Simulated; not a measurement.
This input was run:

```
crystal:
  lattice:
    - [4.5361444012, 0.0, 0.0]
    - [-2.2680722006, 3.9284162867, 0.0]
    - [0.0, 0.0, 4.7070805558]
  atoms:
    - { symbol: Sr, position: [0.0, 0.0, 0.0] }
    - { symbol: Al, position: [0.3333333333, 0.6666666667, 0.461705244] }
    - { symbol: Al, position: [0.6666666667, 0.3333333333, 0.538294756] }
    - { symbol: H, position: [0.3333333333, 0.6666666667, 0.0965316355] }
    - { symbol: H, position: [0.6666666667, 0.3333333333, 0.9034683645] }
basis:
  ecutwfc: 500
kpoints:
  mp_grid: { grid: [9, 9, 8] }
  band_path:
    path:
      - [[0.0, 0.0, 0.0], [0.5, 0.0, 0.0], [0.33333333, 0.33333333, 0.0], [0.0, 0.0, 0.0], [0.0, 0.0, 0.5], [0.5, 0.0, 0.5], [0.33333333, 0.33333333, 0.5], [0.0, 0.0, 0.5]]
      - [[0.5, 0.0, 0.5], [0.5, 0.0, 0.0]]
      - [[0.33333333, 0.33333333, 0.5], [0.33333333, 0.33333333, 0.0]]
    npoints: 14
hamiltonian:
  xc: r2scan
scf:
  occupations: { method: gaussian, width: 0.1 }
output:
  forces: true
  stress: true
  eigenvalues: true
  populations: true
  dos: { projected: true, de: 0.02, nscf_kmesh: { grid: [14, 14, 12] } }
  bader: true
```

What Bader charges does it give?

The Bader charges are Sr +1.46 e, Al +0.10 e and H −0.82 e. Summed over the cell, Sr gives up most (1.5 e) and H takes most (1.6 e). Al has the largest basins, 21.7 Å³ on average, and H the smallest, 10.6 Å³.

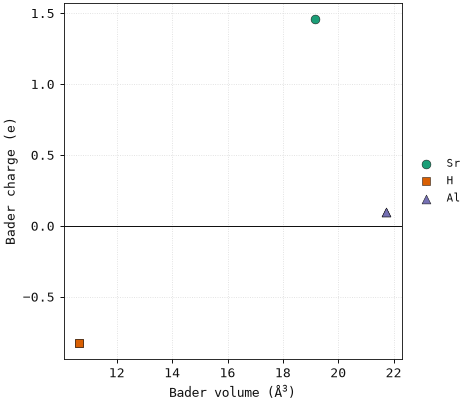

Bader charges of the atoms (positive: electrons lost), against the volumes of their basins.

Figure made from data computed with an electronic-structure code.

The r2SCAN single point behind this (5 atoms in its input) took 3 min of wall time on one thread (processor not recorded). The program was a development build.
